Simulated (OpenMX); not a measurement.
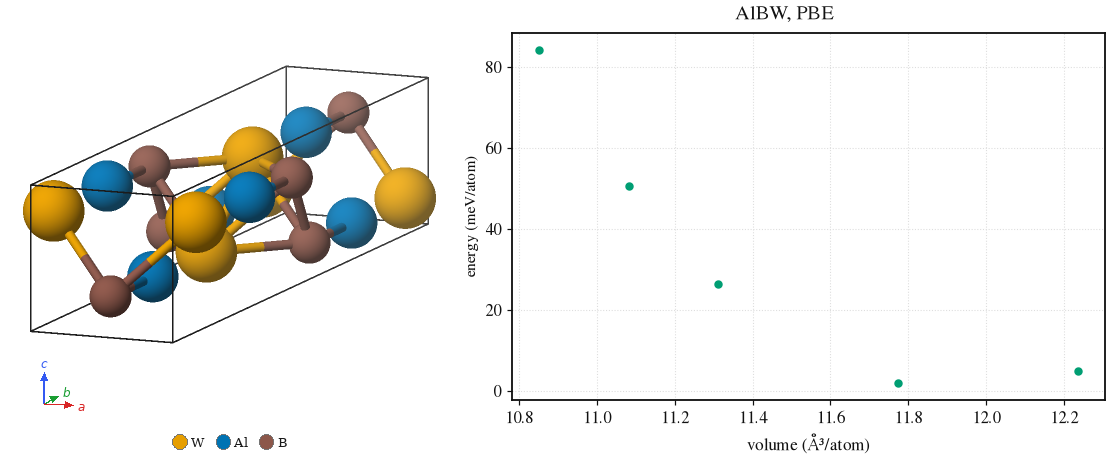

The plot gives the computed energy against volume for AlBW, space group Cmcm (No. 63). The conventional cell is drawn beside the plot.

Cell as given: a = 7.141 Å, b = 7.141 Å, c = 3.104 Å, α = 90.00°, β = 90.00°, γ = 154.06°; 6 atoms.

Computed with OpenMX 3.8.5: DFT in numerical atomic orbitals with pseudopotentials, no spin polarisation; energies at scaled volumes of the given cell, shape and fractions fixed, counted from the fit's minimum, third-order Birch-Murnaghan fit. Level: PBE.

k mesh 9×9×9; occupations Fermi–Dirac; smearing width 0.05 eV; potentials OpenMX 2013 PBE set; program settings basis quick, basis files W W7.0-s3p2d2, basis files Al Al7.0-s2p1d1, basis files B B7.0-s2p2, grid cutoff 5442.28 eV.

The points at volume 11.54 Å³/atom and 12.00 Å³/atom are left out of the plot. What values does the calculation give there?

```
volume (Å³/atom)  energy (meV/atom)
           11.54              10.42
           12.00               0.14
```

Limits of the calculation: shape and atomic fractions are frozen while scaling, which makes layered, chain and framework solids too stiff.

Time and hardware: 7 of the runs behind this (PBE single point; inputs of 6 atoms) took 3.4 to 4 min of wall time each (median 3.9 min), on one thread of Arm Neoverse V1. Launch command: `openmx AlBW.dat -nt 1 > AlBW.std`. The hosts were shared, so the times are rough.
